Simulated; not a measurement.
**A series of single points on TiAl**

System: TiAl (2 atoms in the cell).
Method: DFT r2SCAN, scalar-relativistic, plane waves, PAW, no spin polarisation.

The 5 runs differ only in the geometry, by a strain of the cell at fixed fractional positions. Against run 3, the strain is εxx = −0.95 η and εyy = η. The structure derives from an entry of the Crystallography Open Database.

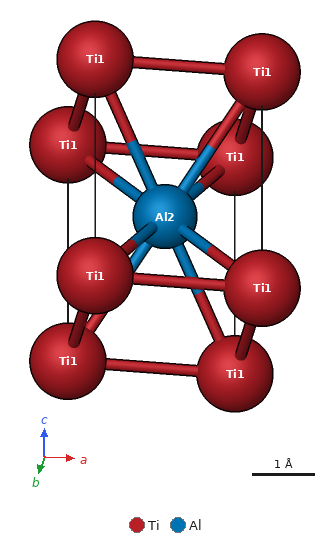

Figure 1. The structure of run 3 (ball-and-stick view of the cell of the calculation, set on other vectors, seen at an oblique angle; atoms are numbered from 1 in the order of the input). An atom can appear more than once, as a periodic image.

## Input of run 3
```yaml
crystal:
  lattice:
    - [2.9082325, 0.0, 0.0]
    - [0.0, 2.7663675, 0.0]
    - [0.0, 0.0, 4.0591]
  atoms:
    - { symbol: Ti, position: [0.0, 0.0, 0.0] }
    - { symbol: Al, position: [0.5, 0.5, 0.5] }
basis:
  ecutwfc: 500
kpoints:
  mp_grid: { grid: [16, 16, 12] }
hamiltonian:
  xc: r2scan
scf:
  occupations: { method: gaussian, width: 0.15 }
output:
  forces: true
  stress: true
  eigenvalues: true
```

Command:
```bash
dft run input.yaml --threads 1 --pin off --max-ram 2560MiB --backend cpu --events-out ev --progress --plain --runs-dir out
```

Run 2 differs from it as follows:
```diff
-    - [2.9082325, 0.0, 0.0]
-    - [0.0, 2.7663675, 0.0]
+    - [3.01463125, 0.0, 0.0]
+    - [0.0, 2.65996875, 0.0]
```

## Results, with one run withheld

```csv
run,strain parameter η (%),"free energy per atom, from the lowest run given (meV)",pressure (GPa)
1,−5.1282,72.21,0.04
2,−3.8462,?,?
3,0.0000,0.00,−1.81
4,7.6923,26.97,−1.14
5,12.8205,138.87,1.70
```

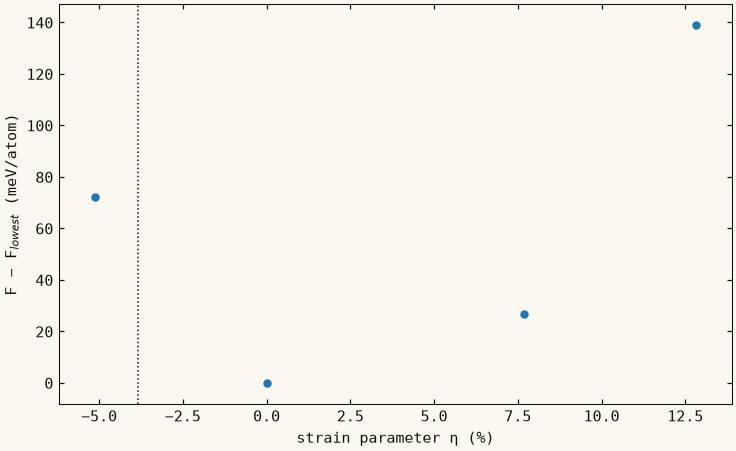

Figure 2. Free energy per atom of the runs given; the dotted line marks run 2.

Fit the runs given and predict run 2.

A quadratic polynomial in the coordinate, fitted to the 4 runs given, misses them by at most 0.68 meV per atom. With x = η − 3.8461, it reads F = −7.2276 + 3.6815 x + 1.4002 x² (meV per atom). At run 2 it gives 47.31 meV per atom, and the run itself gives 47.06. The fit has its minimum at η = 2.5315 %.

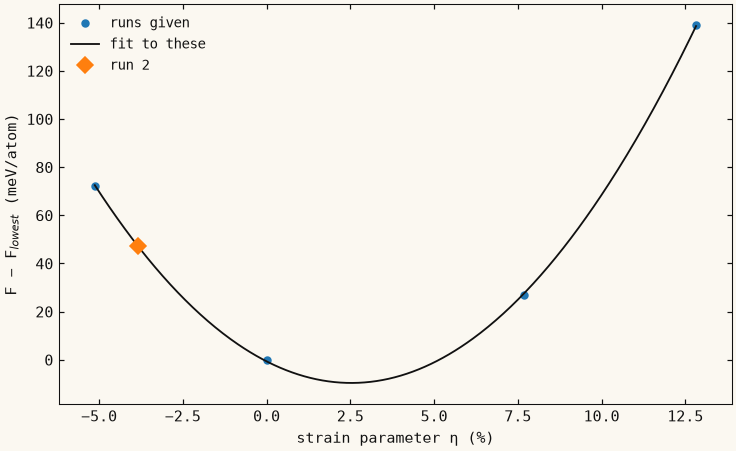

Figure 3. The fit and the withheld run.

## Output, shortened to warnings, some set-up lines, iterations and results (run 2)
```
Basis set: ecut = 500 eV, 849 PW (Γ), exchange–correlation on 96×80×120 points (64 copies of the dense FFT grid, shifted against one another)
Symmetry: 8 space group operations
k-points: 567 of 3072
Initial density: superposition of atomic densities (neutral atoms: chi_scale 0, normalization atom), corrected by the library's trained network
[...]
SCF iter   1: F=—  HF=-3045.549112 eV  |F-HF|=—  |Δ(HF+E_count)|=         —  Δρ=1.28e-2  dr2=5.11e-2  dr2_τ=1.93e-2  ethr=1.77e-3  ⟨swp⟩=5.0  Hψ=34349  notcnv=0
SCF iter   2: F=—  HF=-3045.577938 eV  |F-HF|=—  |Δ(HF+E_count)|=   2.88e-2  Δρ=4.28e-3  dr2=4.03e-3  dr2_τ=7.46e-4  ethr=3.41e-4  ⟨swp⟩=2.9  Hψ=17464  notcnv=0  defer=55
SCF iter   3: F=—  HF=-3045.578377 eV  |F-HF|=—  |Δ(HF+E_count)|=   4.39e-4  Δρ=1.92e-3  dr2=7.77e-4  dr2_τ=5.07e-5  ethr=2.69e-5  ⟨swp⟩=2.2  Hψ=8497  notcnv=0  defer=55
SCF iter   4: F=—  HF=-3045.578776 eV  |F-HF|=—  |Δ(HF+E_count)|=   3.99e-4  Δρ=8.14e-4  dr2=2.51e-4  dr2_τ=1.67e-5  ethr=5.18e-6  ⟨swp⟩=2.8  Hψ=10616  notcnv=0  defer=55
SCF iter   5: F=—  HF=-3045.578768 eV  |F-HF|=—  |Δ(HF+E_count)|=   7.92e-6  Δρ=1.54e-4  dr2=2.96e-6  dr2_τ=2.75e-7  ethr=1.67e-6  ⟨swp⟩=2.2  Hψ=8290  notcnv=0  defer=55
SCF iter   6: F=—  HF=-3045.578771 eV  |F-HF|=—  |Δ(HF+E_count)|=   3.61e-6  Δρ=3.02e-5  dr2=1.32e-7  dr2_τ=7.84e-9  ethr=1.97e-8  ⟨swp⟩=2.7  Hψ=10646  notcnv=0  defer=55
SCF iter   7: F=-3045.578771 eV  HF=-3045.578771 eV  |F-HF|=3.34e-9  |Δ(HF+E_count)|=   6.29e-8  Δρ=6.32e-6  dr2=5.81e-9  dr2_τ=4.19e-10  ethr=6.67e-10  ⟨swp⟩=5.2  Hψ=29168  …
SCF 1 converged in 7 iterations: F = -3045.578771 eV  dr2 = 5.81e-9
SCF converged after 7 iterations
Free energy (F): -3045.578771 eV
Harris-Foulkes:  -3045.578771 eV  (|F-HF|=3.34e-9)
Internal energy: -3045.560764 eV  (E = F + TS)
E sigma→0 (E₀):  -3045.569768 eV
Entropy (-TS):   -0.018007 eV (-9.004 meV/atom)
Fermi energy:    11.025709 eV
--- Per-component energies (eV) ---
  E_band       = -179.528341
  E_kinetic    = 296.979477
  E_local      = -1079.981015  (includes V_loc(G=0)·N_el)
  E_nonlocal   = 18.018226
  E_hartree    = 462.109768
  E_xc         = -130.157561
  E_vxc        = -164.606388  (∫ρ·V_xc dr)
  E_paw        = -1530.585892  (= ΣΔE_a)
  E_vpaw       = -184.498647  (= ΣTr[D̂ρ^β])
  E_aug_tail   = 0.000091  (compensation charges beyond the density's cutoff)
  E_vtau       = 10.340704  (kinetic-family band-sum trace: ∫τ·v_τ [+ j·A + Jᵃ·Aᵃ] dr)
  E_ewald      = -1081.630292
  E_core_change = -0.313565  (= ΣΔE_core)
  E_smearing   = -0.018007  (= −TS)
  E_closure    = 0.000000  (closes the sum)
  Σ components = -3045.578771   (vs F -3045.578771, Δ=0.00e0)
--- Forces (eV/Å), atoms counted from 1 ---
  atom   1  Ti    -0.00000000     0.00000000     0.00000000
  atom   2  Al     0.00000000    -0.00000000     0.00000000
  max |Σ_I F_I| component: 7.40e-32 eV/Å
--- Stress (GPa, compression-positive) ---
       -8.854425       0.000000       0.000000
        0.000000       8.805040       0.000000
        0.000000       0.000000      -1.796692
  P = ⅓ Tr σ = -0.6154 GPa (-6.154 kbar)
```

Time and hardware: 5 timed runs behind this (r2SCAN single point; inputs of 2 atoms) needed 48 to 77 s of wall time each (median 49 s), on one thread of Intel Xeon at 2.5 GHz (Skylake/Cascade Lake). The hosts were shared, so the times are rough. The program was a development build.
